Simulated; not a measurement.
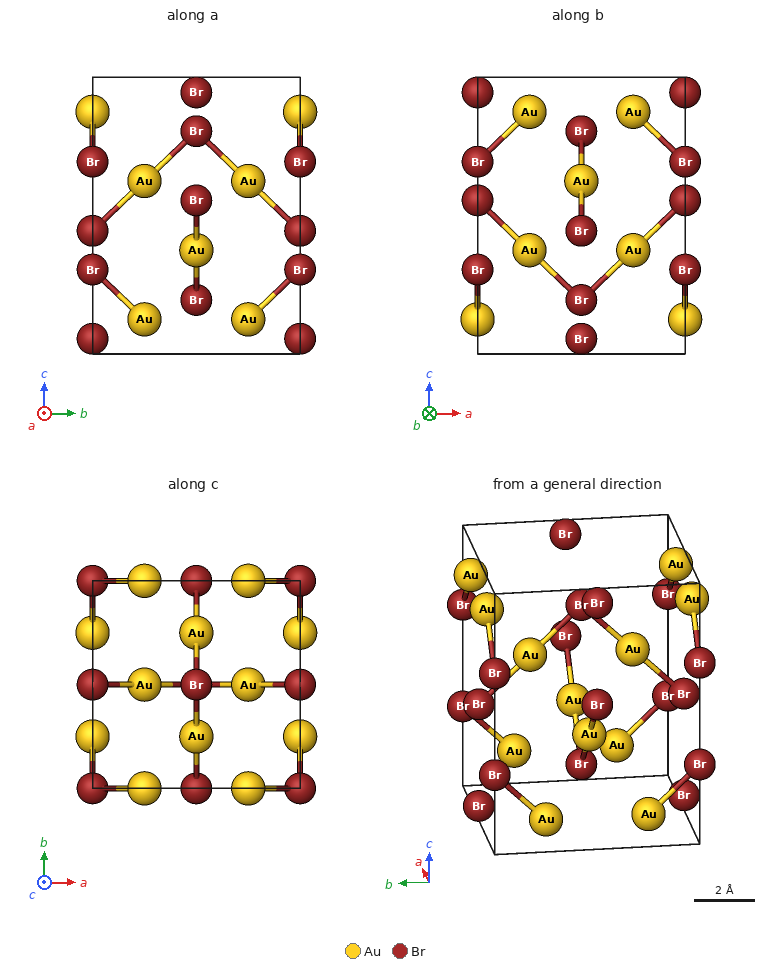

Crystal structure, ball-and-stick style, seen along the a axis, along the b axis, along the c axis and from a general direction. Lines trace the edges of the conventional unit cell.

Connected in the drawing: Au–Br up to 3.03 Å (cut-off distances).

Question: What composition does the cell have?

Answer: AuBr. The cell holds 8 Au, 8 Br, counting shared atoms by their share.

Question: Give the crystal system and centring.

Answer: Body-centred tetragonal.

Question: Give the space group.

Answer: I4_1/amd (No. 141), with Au on 8c and Br on 8e.

Question: Which atoms are bonded to Br?

Answer: Two Au in a bent arrangement at about 2.4 Å.

Question: How far does the bonding extend?

Answer: The bonds build AuBr chains.

Its origin is a structure as deposited in the Crystallography Open Database. Earlier steps of the study may have refined or changed the cell and positions. The program was used for an electronic-structure calculation on it.

Time and hardware: the PBEsol single point behind this (8 atoms in its input) took 4.8 s on 4 threads of Arm Neoverse N1, with a peak memory of 0.72 GiB. The host was shared, so the time is rough. The program was a development build.
